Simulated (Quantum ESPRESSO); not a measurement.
## SrO: band-structure run (part 2 of 2)

SrO (2 atoms in the cell); Kohn-Sham DFT of a periodic cell, vdW-DF2, PseudoDojo 0.5 SR PBE standard, no spin polarisation (Quantum ESPRESSO 7.5); cutoff 1142.88 eV, 9×9×9 k-mesh, fermi-dirac of 0.05 eV. The structure derives from an entry of the Crystallography Open Database. The geometry was changed: volume scaled by 1.25.

### The program's output, continued
```
   -27.4698 -10.3348  -9.3350  -9.3255  -8.0751   4.2658   5.0691   5.1587
    11.2590  12.0255  13.3512  13.4239  15.2895  15.4700

          k = 0.5556-0.3333 0.5556 (  3705 PWs)   bands (ev):

   -27.4661 -10.3859  -9.3543  -9.3166  -8.0313   4.1782   5.0487   5.0687
    11.4721  12.3120  13.4231  13.6073  15.6123  15.9055

          k = 0.4444-0.2222 0.4444 (  3703 PWs)   bands (ev):

   -27.4734 -10.2961  -9.3573  -9.2973  -8.0906   4.3068   5.0815   5.2300
    11.3048  11.8064  12.9261  13.2575  15.1646  15.2519

          k = 0.3333-0.1111 0.3333 (  3705 PWs)   bands (ev):

   -27.4882 -10.0860  -9.3393  -9.2763  -8.2502   4.6321   5.2463   5.4768
    10.6854  11.1321  12.2612  12.7835  14.2850  14.5268

          k = 0.2222-0.0000 0.2222 (  3695 PWs)   bands (ev):

   -27.5036  -9.8100  -9.3029  -9.2637  -8.4855   5.0793   5.4819   5.6697
     9.6607  11.1442  11.7726  12.1587  13.6508  13.8954

          k = 0.0000 0.4444 0.0000 (  3699 PWs)   bands (ev):

   -27.4910  -9.8885  -9.3331  -9.3331  -8.4368   4.7574   5.6470   5.6470
    10.1411  10.2455  12.8200  12.8200  13.7098  14.4176

          k =-0.1111 0.5556-0.1111 (  3690 PWs)   bands (ev):

   -27.4781 -10.0089  -9.3622  -9.3581  -8.3860   4.6636   5.4745   5.5432
    10.0967  10.9108  13.3259  13.4142  14.1602  14.7657

          k =-0.2222 0.6667-0.2222 (  3697 PWs)   bands (ev):

   -27.4660 -10.1398  -9.4116  -9.3657  -8.2977   4.6236   5.2018   5.3552
    10.4193  11.8473  13.4394  13.8129  14.9383  15.5139

          k = 0.6667-0.2222 0.6667 (  3702 PWs)   bands (ev):

   -27.4603 -10.2178  -9.4641  -9.3523  -8.2087   4.5274   5.1263   5.1786
    11.0499  12.1010  13.4670  13.8315  15.4089  16.4501

          k = 0.5556-0.1111 0.5556 (  3703 PWs)   bands (ev):

   -27.4639 -10.2282  -9.4757  -9.3241  -8.1580   4.4304   5.0865   5.2535
    11.4873  11.7132  13.2547  13.3623  15.3381  16.2827

          k = 0.4444 0.0000 0.4444 (  3703 PWs)   bands (ev):

   -27.4749 -10.1797  -9.4256  -9.2940  -8.1714   4.4590   5.1118   5.4114
    11.2043  11.3294  12.7209  13.1080  15.0119  15.2095

          k = 0.0000 0.6667 0.0000 (  3691 PWs)   bands (ev):

   -27.4692  -9.9196  -9.3926  -9.3926  -8.5617   4.7848   5.6088   5.6088
     9.5767  11.1871  14.0368  14.0368  14.1715  14.6173

          k =-0.1111 0.7778-0.1111 (  3705 PWs)   bands (ev):

   -27.4602  -9.9060  -9.4623  -9.4073  -8.6052   4.9262   5.4565   5.5363
     9.5942  11.8591  13.8222  14.3255  14.7106  15.3486

          k = 0.7778-0.1111 0.7778 (  3702 PWs)   bands (ev):

   -27.4552  -9.9443  -9.5889  -9.3957  -8.4776   4.9868   5.1938   5.3722
    10.1202  12.5417  13.1201  14.4146  15.0571  16.3041

          k = 0.6667-0.0000 0.6667 (  3717 PWs)   bands (ev):

   -27.4567 -10.0811  -9.5862  -9.3630  -8.3000   4.6999   5.1982   5.2212
    10.9377  12.1166  13.1893  13.9807  15.2683  16.0421

          k = 0.0000 0.8889 0.0000 (  3720 PWs)   bands (ev):

   -27.4551  -9.7637  -9.4312  -9.4312  -8.8670   5.0964   5.6112   5.6112
     9.2127  11.9820  14.5196  14.5391  14.9315  14.9315

          k = 0.8889 0.0000 0.8889 (  3714 PWs)   bands (ev):

   -27.4531  -9.7019  -9.6066  -9.4267  -8.7684   5.1626   5.4460   5.5439
     9.4177  12.3158  13.7529  14.7007  14.9279  15.9831

          k =-0.2222 0.4444 0.0000 (  3703 PWs)   bands (ev):

   -27.4864 -10.0250  -9.3594  -9.3000  -8.3147   4.6617   5.3568   5.5605
    10.6042  10.6160  12.6673  12.9452  14.1114  14.6155

          k =-0.3333 0.5556-0.1111 (  3702 PWs)   bands (ev):

   -27.4724 -10.1746  -9.4044  -9.3224  -8.2102   4.5000   5.1576   5.3823
    10.8190  11.4887  13.1747  13.2909  14.8634  15.3103

          k = 0.5556-0.3333 0.7778 (  3704 PWs)   bands (ev):

   -27.4632 -10.2645  -9.4210  -9.3479  -8.1521   4.4183   5.0903   5.1861
    11.2932  11.8866  13.4431  13.6905  15.4117  16.1979

          k =-0.2222 0.6667 0.0000 (  3706 PWs)   bands (ev):

   -27.4671 -10.0258  -9.4232  -9.3853  -8.4117   4.7264   5.3391   5.5014
    10.0287  11.5486  13.4851  13.9433  14.5633  15.3003

          k = 0.6667-0.2222 0.8889 (  3702 PWs)   bands (ev):

   -27.4587 -10.0499  -9.4900  -9.4221  -8.3690   4.7927   5.1796   5.3550
    10.4377  12.0919  13.1568  14.3174  15.0961  16.2358

          k = 0.5556-0.1111 0.7778 (  3713 PWs)   bands (ev):

   -27.4567 -10.0886  -9.5385  -9.4062  -8.2970   4.7089   5.1990   5.2098
    11.1473  11.7075  13.2011  14.2585  15.3393  16.1362

          k = 0.4444 0.0000 0.6667 (  3710 PWs)   bands (ev):

   -27.4621 -10.1441  -9.5001  -9.3616  -8.2381   4.5744   5.1220   5.3235
    11.1060  11.6847  13.1330  13.7795  15.1936  16.2670

          k = 0.7778-0.1111 1.0000 (  3711 PWs)   bands (ev):

   -27.4547  -9.8167  -9.5494  -9.4646  -8.6246   5.0842   5.3358   5.4913
     9.6991  12.3221  13.3132  14.7901  14.9189  16.0464

          k = 0.6667-0.0000 0.8889 (  3715 PWs)   bands (ev):

   -27.4533  -9.8565  -9.6417  -9.4610  -8.4768   5.0386   5.1923   5.3568
    10.2930  12.4093  12.8355  14.8461  15.1061  16.1004

          k = 0.5556-0.1111 1.0000 (  3705 PWs)   bands (ev):

   -27.4539  -9.9284  -9.5483  -9.5354  -8.3943   4.9056   5.2108   5.2994
    10.9029  11.6485  12.9597  14.8830  15.2568  16.0399

     the Fermi energy is     7.1133 ev

!    total energy              =    -102.60424256 Ry
     estimated scf accuracy    <          3.3E-10 Ry
     smearing contrib. (-TS)   =      -0.00000000 Ry
     internal energy E=F+TS    =    -102.60424256 Ry

     The total energy is F=E-TS. E is the sum of the following terms:
     one-electron contribution =     -23.62564038 Ry
     hartree contribution      =      19.18999398 Ry
     xc contribution           =     -25.97315510 Ry
     ewald contribution        =     -72.19544106 Ry

     convergence has been achieved in  11 iterations

     Forces acting on atoms (cartesian axes, Ry/au):

     atom    1 type  1   force =     0.00000000    0.00000000   -0.00000000
     atom    2 type  2   force =    -0.00000000   -0.00000000    0.00000000

     Total force =     0.000000     Total SCF correction =     0.000000

     Computing stress (Cartesian axis) and pressure

          total   stress  (Ry/bohr**3)                   (kbar)     P=      -87.93
  -0.00059775   0.00000000   0.00000000          -87.93        0.00        0.00
   0.00000000  -0.00059775  -0.00000000            0.00      -87.93       -0.00
   0.00000000  -0.00000000  -0.00059775            0.00       -0.00      -87.93

=------------------------------------------------------------------------------=
   JOB DONE.
=------------------------------------------------------------------------------=
```

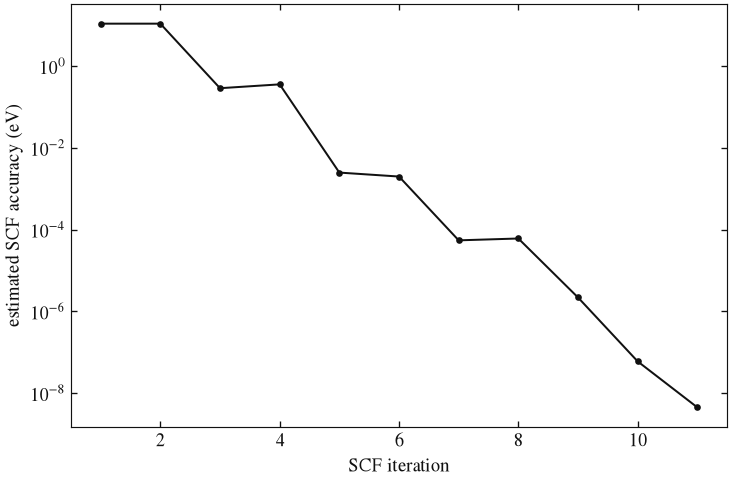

Fig. 1: Convergence of the self-consistent field: estimated SCF accuracy against the iteration. The field takes 11 iterations in all.

The run was set up as follows.

### Input file
```
&CONTROL
  calculation = 'scf'
  prefix = 'pwscf'
  outdir = './tmp'
  pseudo_dir = './pseudo'
  tprnfor = .true.
  tstress = .true.
  disk_io = 'low'
/
&SYSTEM
  space_group = 225
  A = 5.52892574
  nat = 2
  ntyp = 2
  ecutwfc = 84
  nbnd = 14
  input_dft = 'vdw-df2'
  occupations = 'smearing'
  smearing = 'fd'
  degauss = 0.00367493
/
&ELECTRONS
  conv_thr = 4d-10
  electron_maxstep = 120
  mixing_beta = 0.5
/
ATOMIC_SPECIES
Sr    87.6200 Sr.upf
O     15.9990 O.upf
ATOMIC_POSITIONS crystal_sg
Sr     0.5000000000    0.0000000000    0.0000000000
O      0.0000000000    0.0000000000    0.0000000000
K_POINTS automatic
9 9 9 0 0 0
```

### File bands.in
```
&CONTROL
  calculation = 'bands'
  prefix = 'pwscf'
  outdir = './tmp'
  pseudo_dir = './pseudo'
  disk_io = 'low'
  verbosity = 'high'
/
&SYSTEM
  space_group = 225
  A = 5.1326
  nat = 2
  ntyp = 2
  ecutwfc = 84
  nbnd = 14
  input_dft = 'vdw-df2'
  occupations = 'smearing'
  smearing = 'fd'
  degauss = 0.00367493
/
&ELECTRONS
  conv_thr = 1d-08
  electron_maxstep = 120
  mixing_beta = 0.5
  diago_full_acc = .true.
/
ATOMIC_SPECIES
Sr    87.6200 Sr.upf
O     15.9990 O.upf
ATOMIC_POSITIONS crystal_sg
Sr     0.5000000000    0.0000000000    0.0000000000
O      0.0000000000    0.0000000000    0.0000000000
K_POINTS crystal
60
 0.0000000000  0.0000000000  0.0000000000 1
 0.0625000000  0.0000000000  0.0625000000 1
 0.1250000000  0.0000000000  0.1250000000 1
 0.1875000000  0.0000000000  0.1875000000 1
 0.2500000000  0.0000000000  0.2500000000 1
 0.3125000000  0.0000000000  0.3125000000 1
 0.3750000000  0.0000000000  0.3750000000 1
 0.4375000000  0.0000000000  0.4375000000 1
 0.5000000000  0.0000000000  0.5000000000 1
 0.5000000000  0.0625000000  0.5625000000 1
 0.5000000000  0.1250000000  0.6250000000 1
 0.5000000000  0.1875000000  0.6875000000 1
 0.5000000000  0.2500000000  0.7500000000 1
 0.4375000000  0.3125000000  0.7500000000 1
 0.3750000000  0.3750000000  0.7500000000 1
 0.3375000000  0.3375000000  0.6750000000 1
 0.3000000000  0.3000000000  0.6000000000 1
 0.2625000000  0.2625000000  0.5250000000 1
 0.2250000000  0.2250000000  0.4500000000 1
 0.1875000000  0.1875000000  0.3750000000 1
 0.1500000000  0.1500000000  0.3000000000 1
 0.1125000000  0.1125000000  0.2250000000 1
 0.0750000000  0.0750000000  0.1500000000 1
 0.0375000000  0.0375000000  0.0750000000 1
 0.0000000000  0.0000000000  0.0000000000 1
 0.0625000000  0.0625000000  0.0625000000 1
 0.1250000000  0.1250000000  0.1250000000 1
 0.1875000000  0.1875000000  0.1875000000 1
 0.2500000000  0.2500000000  0.2500000000 1
 0.3125000000  0.3125000000  0.3125000000 1
 0.3750000000  0.3750000000  0.3750000000 1
 0.4375000000  0.4375000000  0.4375000000 1
 0.5000000000  0.5000000000  0.5000000000 1
 0.5250000000  0.4500000000  0.5250000000 1
 0.5500000000  0.4000000000  0.5500000000 1
 0.5750000000  0.3500000000  0.5750000000 1
 0.6000000000  0.3000000000  0.6000000000 1
 0.6250000000  0.2500000000  0.6250000000 1
 0.5833333333  0.2500000000  0.6666666667 1
 0.5416666667  0.2500000000  0.7083333333 1
 0.5000000000  0.2500000000  0.7500000000 1
 0.5000000000  0.2857142857  0.7142857143 1
 0.5000000000  0.3214285714  0.6785714286 1
 0.5000000000  0.3571428571  0.6428571429 1
 0.5000000000  0.3928571429  0.6071428571 1
 0.5000000000  0.4285714286  0.5714285714 1
 0.5000000000  0.4642857143  0.5357142857 1
 0.5000000000  0.5000000000  0.5000000000 1
 0.4821428571  0.4821428571  0.5357142857 1
 0.4642857143  0.4642857143  0.5714285714 1
 0.4464285714  0.4464285714  0.6071428571 1
 0.4285714286  0.4285714286  0.6428571429 1
 0.4107142857  0.4107142857  0.6785714286 1
 0.3928571429  0.3928571429  0.7142857143 1
 0.3750000000  0.3750000000  0.7500000000 1
 0.6250000000  0.2500000000  0.6250000000 1
 0.5937500000  0.1875000000  0.5937500000 1
 0.5625000000  0.1250000000  0.5625000000 1
 0.5312500000  0.0625000000  0.5312500000 1
 0.5000000000  0.0000000000  0.5000000000 1
```

Run as:
```bash
OMP_NUM_THREADS=1 pw.x -in pw.in > pw.out
OMP_NUM_THREADS=1 pw.x -in bands.in > bands.out
```

### Results in brief

```json
{"quantity": "outcome", "value": "converged"}
{"quantity": "space group (tolerance 0.01 Å)", "value": "Fm-3m (225)"}
{"quantity": "electrons treated", "value": "16"}
{"quantity": "free energy", "value": "−1396.0018 eV"}
{"quantity": "Fermi energy of the self-consistent step", "value": "7.113 eV"}
{"quantity": "gap on the k-point mesh", "value": "2.76 eV"}
{"quantity": "gap on the band path", "value": "2.76 eV"}
{"quantity": "pressure", "value": "−8.79 GPa"}
{"quantity": "largest force (length of the vector)", "value": "under 0.001 eV/Å"}
{"quantity": "hardware", "value": "1 thread of Intel Xeon @ 2.60GHz (Ice Lake), 24 GiB of memory available, shared host"}
{"quantity": "wall time", "value": "3.2 min"}
{"quantity": "peak memory", "value": "0.14 GiB"}
```

Further notes kept with the run: potentials made for another functional. Points of doubt noted for this run: potentials made for another functional. The cell is under a tension of 8.8 GPa at this level, so it is not at its volume of zero pressure.
